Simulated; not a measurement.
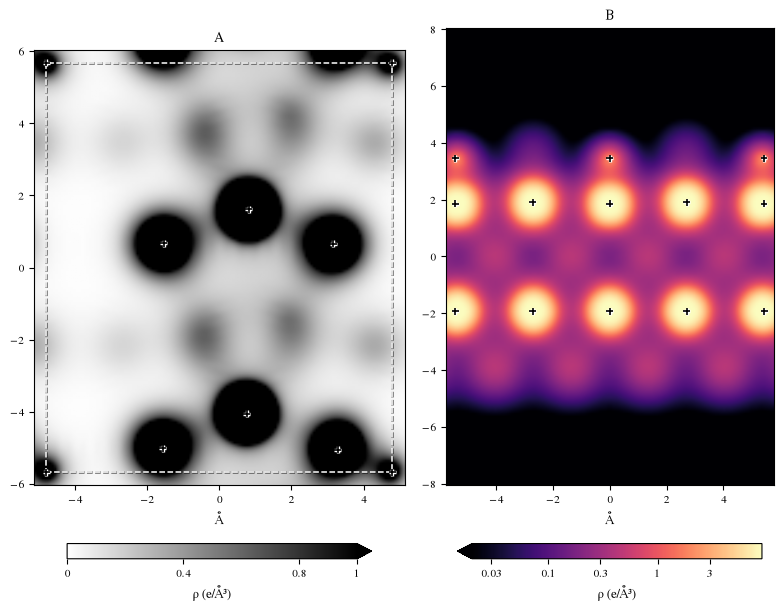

The valence pseudo-density of 2 systems, each on a plane through atoms (crosses mark nuclei in the plane).

Computed with DFT PBE+D3(BJ), scalar-relativistic, plane waves, PAW.

System 1: HW12Se24 (cell with a defect), the (011) plane of the calculation cell. Spin-polarised.

```
W Se H
1.0
    -3.27901    5.67942    7.00564
    -3.27901   -5.67942    7.00564
     6.55802    0.00000    7.00564
W Se H
12 24 1
Direct
  0.49598 0.49919 0.00534
  0.82512 0.33272 0.83648
  0.16313 0.66594 0.17295
  0.33020 0.33265 0.33901
  0.66280 0.66618 0.67149
  0.33035 0.83296 0.83925
  0.66395 0.16645 0.17073
  0.99631 0.49862 0.50671
  0.99860 0.00112 0.00601
  0.49720 0.99917 0.50461
  0.83019 0.83276 0.33902
  0.16437 0.16693 0.67430
  0.41063 0.57943 0.25214
  0.74413 0.41269 0.08340
  0.07665 0.74575 0.42010
  0.24412 0.41416 0.58525
  0.57727 0.74566 0.91890
  0.24492 0.91201 0.08676
  0.57752 0.24611 0.41810
  0.90907 0.57768 0.75352
  0.90969 0.08011 0.25362
  0.41227 0.07895 0.75178
  0.74356 0.91265 0.58596
  0.08892 0.24435 0.92391
  0.58298 0.75286 0.42435
  0.91652 0.58565 0.25916
  0.24933 0.92050 0.59265
  0.41560 0.58632 0.75845
  0.75136 0.91952 0.09143
  0.41668 0.08613 0.25796
  0.74798 0.41967 0.58993
  0.08279 0.75399 0.92585
  0.08364 0.25199 0.42668
  0.58006 0.25213 0.92496
  0.91774 0.08597 0.75935
  0.24883 0.41983 0.09275
  0.24950 0.18392 0.97381
```

System 2: HIr16Cl (slab), the (100) plane of the calculation cell, a cut from vacuum to vacuum. Relaxed with some atoms or directions held in place (force components of up to 1.0 eV/Å remain); computed without spin polarisation.

Question: Match each panel to its system.

Answer: Panel A is system 1, HW12Se24: the plane holds W, Se and H. Se–H (1.64 Å): ρ at the midpoint is about 1.1 e/Å³. Panel B is system 2, HIr16Cl: the plane holds Ir and H. Ir–H (1.60 Å): ρ is about 2.1 e/Å³ halfway.

Run times: two timed runs behind this (PBE+D3(BJ) relaxation; inputs of 18 to 37 atoms) needed 16 min of wall time each, on 4 threads of AMD EPYC 9R45 (Zen 5). Launch command: `dft run input.yaml --threads 4 --pin off --max-ram 10240MiB --backend cpu --events-out ev --progress --plain --runs-dir out`. The hosts were shared with other jobs. The program was a development build.
